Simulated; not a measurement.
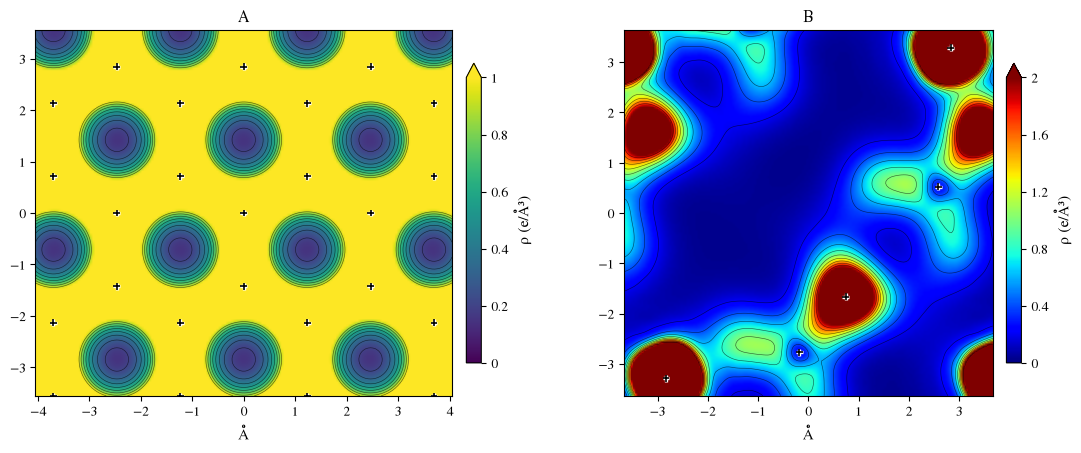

The valence electron density of 2 systems, each on a plane through atoms (crosses mark nuclei in the plane).

Theory: DFT PBE+D3(BJ), scalar-relativistic, plane waves, PAW.

System 1: FeB$_{11}$N$_{12}$ (cell charge +1, with a compensating background) (cell with a defect), the (100) plane of the calculation cell. Spin-polarised.

```
Fe B N
1.0
    -3.76153    3.33948    4.33766
     3.76153    3.33948   -4.33766
    -3.76153   -3.33948   -4.33766
Fe B N
1 11 12
Direct
  0.34895 0.10505 0.76021
  0.33254 0.99676 0.33282
  0.66969 0.00191 0.66701
  0.50335 0.75361 0.25245
  0.84183 0.25627 0.08825
  0.34036 0.51065 0.83521
  0.84409 0.76354 0.58367
  0.17038 0.25649 0.41726
  0.67411 0.50761 0.17410
  0.01948 0.02003 0.00286
  0.02247 0.52003 0.49992
  0.18368 0.76421 0.92115
  0.50077 0.91746 0.41819
  0.34011 0.67442 0.00312
  0.67112 0.67234 0.33778
  0.49604 0.42185 0.92879
  0.85616 0.93807 0.75226
  0.29204 0.13032 0.48678
  0.84451 0.42765 0.25295
  0.18698 0.93642 0.08361
  0.65564 0.14017 0.84084
  0.03755 0.70446 0.66889
  0.02117 0.18670 0.16887
  0.18041 0.43090 0.58514
```

System 2: C, the (001) plane of the conventional cell. Space group R-3m.

```cif
data_structure
_symmetry_space_group_name_H-M 'P 1'
_symmetry_Int_Tables_number 1
_cell_length_a 2.4650
_cell_length_b 2.4650
_cell_length_c 10.0457
_cell_angle_alpha 90.000
_cell_angle_beta 90.000
_cell_angle_gamma 120.000
_cell_volume 52.86
loop_
_atom_site_label
_atom_site_type_symbol
_atom_site_fract_x
_atom_site_fract_y
_atom_site_fract_z
_atom_site_occupancy
C1 C 0.00000 0.00000 0.16659 1
C2 C 0.66667 0.33333 0.49992 1
C3 C 0.33333 0.66667 0.83325 1
C4 C 0.66667 0.33333 0.16675 1
C5 C 0.33333 0.66667 0.50008 1
C6 C 0.00000 0.00000 0.83341 1
```

Which map belongs to which system?

Answer. Panel A is system 2, C: the plane holds C. C–C (1.42 Å): ρ at the midpoint is about 2 e/Å³. Panel B is system 1, FeB$_{11}$N$_{12}$: the plane holds Fe, B and N. B–N (1.44 Å): the density is about 1.8 e/Å³ at the midpoint.

Wall time of the runs: PBE+D3(BJ) cell relaxation (2 atoms), 23 s on one thread of Intel Xeon Platinum 8375C (Ice Lake); PBE+D3(BJ) relaxation (24 atoms), 1.8 min on 4 threads of Arm Neoverse V1. Launch command of the longer: `dft run input.yaml --threads 4 --pin off --max-ram 10240MiB --backend cpu --events-out ev --progress --plain --runs-dir out`. Each time covers all that its run computed. The hosts were shared with other jobs. The program was a development build.
